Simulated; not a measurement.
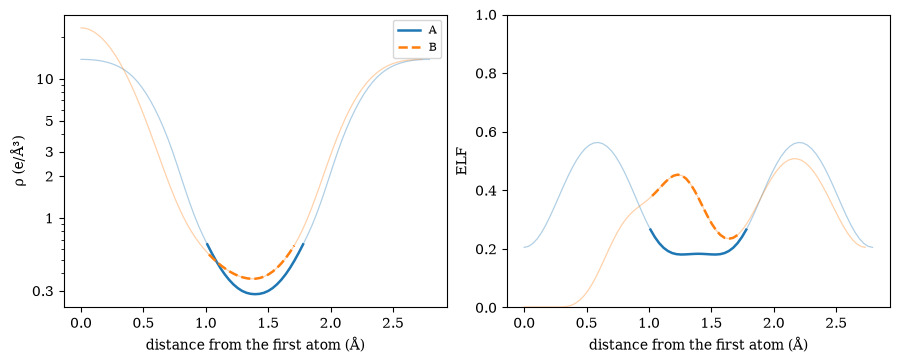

The picture shows: SbPd. Valence pseudo-density and electron localisation function along straight lines between neighbouring atoms. Thin, pale parts lie inside the atomic spheres.

Space group P6₃/mmc; started from the SbPd prototype; computed pressure about 4 GPa in this cell.

Theory: DFT r2SCAN, scalar-relativistic, plane waves, PAW.

Core electrons are frozen (PAW), and the valence fields are smoothed inside the atomic spheres.

Q: Which curve belongs to which contact (Pd–Pd and Sb–Pd)? The first atom named is at distance zero.

A: Curve A: Pd–Pd (2.79 Å): ρ at the midpoint is about 0.28 e/Å³; the ELF is about 0.20 at the midpoint: no localised pair shows between them. Curve B: Sb–Pd (2.73 Å): the density is about 0.37 e/Å³ at the midpoint; the ELF is about 0.40 at the midpoint; no localised pair shows between them.

The r2SCAN single point behind this (4 atoms in its input) needed 15 s of wall time on 4 threads of Arm Neoverse V1, with a peak memory of 0.68 GiB. The host was shared with other jobs. The program was a development build.
